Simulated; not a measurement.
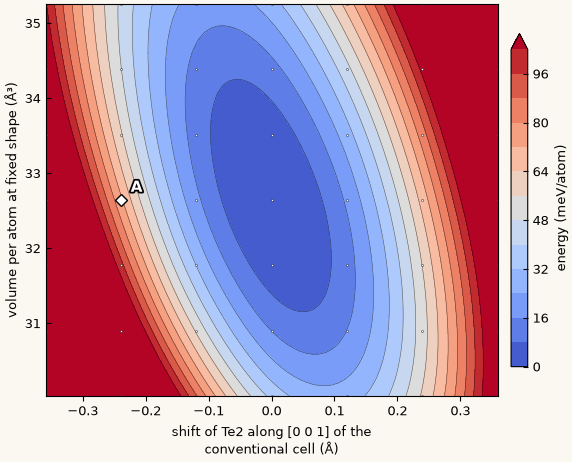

BiTeBr (P3m1, No. 156; 3 atoms in the cell). The energy is mapped over a free internal coordinate and the cell. Coordinates scanned: (1) shift of Te2 along [0 0 1] of the conventional cell, Cartesian (0 0 1), its symmetry partners moved as symmetry demands (measured in the relaxed cell); (2) volume per atom at fixed shape. Nothing is relaxed (all other coordinates fixed). Grid: 7 × 7 points. Points are written as (first, second). All energies are given in meV/atom relative to the lowest grid point. The calculation used an electronic-structure code, DFT LDA, scalar-relativistic, plane waves, PAW. Settings: cutoff 420 eV, k-mesh 9×9×4 in the order of the run's cell vectors, gaussian smearing 0.05 eV, no spin polarisation.

Drawn: filled contours, dots at the grid points, one colour for all values above the top of the scale, the point A. Between grid points the surface is interpolated.

Which way does the force act at A, and how strong is it?

A, at (−0.24 Å, 32.64 Å³), is not a stationary point. The computed force is 620 meV/atom for each Å towards larger values of the first coordinate and 24 meV/atom for each Å³ towards larger values of volume per atom at fixed shape.

Timing: the run behind this (3 atoms in its input) took 5.4 min of wall time on one thread of AMD EPYC 7R13 (Zen 3). The command was `dft run input.yaml --threads 1 --pin off --max-ram 2048MiB --backend cpu --events-out ev --progress --plain --runs-dir out`. The host was shared, and the program was a development build.
